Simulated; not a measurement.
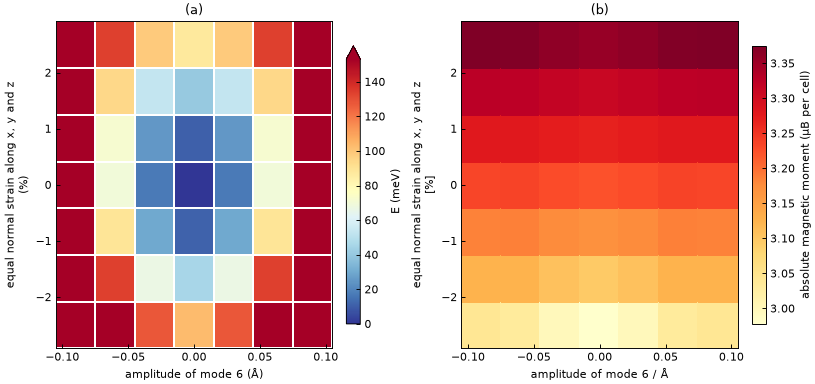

Co (P6_3/mmc, No. 194; 2 atoms in the cell). The energy is mapped over a normal mode and a strain (zone-centre modes of the 2-atom cell of this scan) (x along [1 0 0], y along [1 2 0], z along [0 0 1] of the conventional cell). Coordinates scanned: (1) amplitude of mode 6 (291 cm⁻¹), largest displacement in the unstrained cell; (2) equal normal strain along x, y and z. Nothing is relaxed (the pattern is fixed in fractional coordinates). The grid has 7 × 7 points; 28 points were computed and 21 follow by symmetry. Points are written as (first, second). All energies are given in meV per cell relative to the lowest grid point. The electronic state followed may not be the lowest one. All numbers below come from an electronic-structure code, DFT LDA, scalar-relativistic, plane waves, PAW. Settings: cutoff 520 eV, k-mesh 21×21×12 in the order of the run's cell vectors, gaussian smearing 0.15 eV, spin-polarised.

Panel (a) is the energy and panel (b) the computed absolute magnetic moment on the same grid.

The picture shows one coloured cell a grid point, one colour for all values above the top of the scale.

**How does the absolute magnetic moment vary over the map, and what is it at the lowest grid point?**

It runs from 2.98 μB per cell at (0.00 Å, −2.50 %) to 3.38 μB per cell at (−0.09 Å, 2.50 %). At the lowest grid point, (0.00 Å, 0.00 %), it is 3.22 μB per cell.

| second ↓, first → | −0.09 | −0.06 | −0.03 | 0.00 | 0.03 | 0.06 | 0.09 |
| --- | --- | --- | --- | --- | --- | --- | --- |
| 2.50 | 3.38 | 3.37 | 3.36 | 3.36 | 3.36 | 3.37 | 3.38 |
| 1.67 | 3.33 | 3.33 | 3.32 | 3.31 | 3.32 | 3.33 | 3.33 |
| 0.83 | 3.28 | 3.28 | 3.27 | 3.27 | 3.27 | 3.28 | 3.28 |
| 0.00 | 3.23 | 3.24 | 3.23 | 3.22 | 3.23 | 3.24 | 3.23 |
| −0.83 | 3.19 | 3.19 | 3.18 | 3.17 | 3.18 | 3.19 | 3.19 |
| −1.67 | 3.13 | 3.13 | 3.11 | 3.10 | 3.11 | 3.13 | 3.13 |
| −2.50 | 3.04 | 3.03 | 3.00 | 2.98 | 3.00 | 3.03 | 3.04 |

PAW datasets: the set soft_1.

The run behind this (2 atoms in its input) needed 23 min of wall time on 2 threads of Arm Neoverse N1. Launch command: `dft run input.yaml --threads 2 --pin off --max-ram 4096MiB --backend cpu --events-out ev --progress --plain --runs-dir out`. The host was shared, and the program was a development build.
